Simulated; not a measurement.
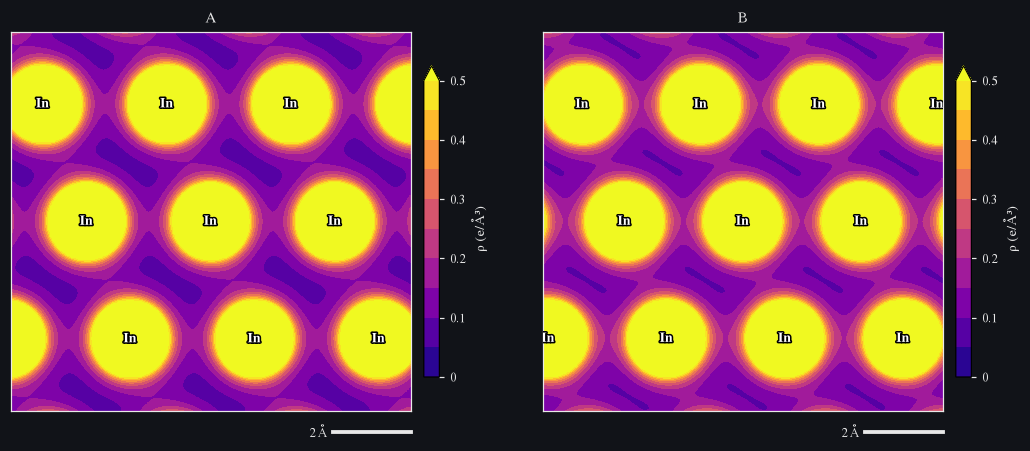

In. The valence electron density of two cells that differ in size and shape, on the (001) plane of each (indices in the axes of the calculation cell), at one length scale and on one colour scale: A has 26.9 Å³ an atom and B 24.8.

The calculation used an electronic-structure code, DFT PBE, scalar-relativistic, plane waves, PAW.

The density is the valence pseudo-density of a PAW calculation; it isn't the true density close to the nuclei.

The larger cell:

```
In
1.0
    -1.83465    1.88262    1.81907
     1.86417   -1.88047    1.84644
     1.93861    1.98443   -1.81692
In
1
Direct
  0.00000 0.00000 0.00000
```

The smaller cell: a = 3.047 Å, b = 3.204 Å, c = 3.248 Å, α = 111.18°, β = 106.00°, γ = 109.79°.

What changes from the larger cell to the smaller?

Answer. From the larger cell to the smaller, the shortest In–In contact goes from 3.20 to 3.05 Å, and the density at its midpoint from 0.16 to 0.2 e/Å³; the pressure goes from 1.2 to 5 GPa.

Of two timed runs behind this (PBE single point), the shorter took 63 s of wall time and the longer 67 s, on one thread (processor not recorded). Launch command: `dft run input.yaml --threads 1 --pin off --max-ram 1331MiB --backend cpu --events-out ev --progress --plain --runs-dir out`. The program was a development build.
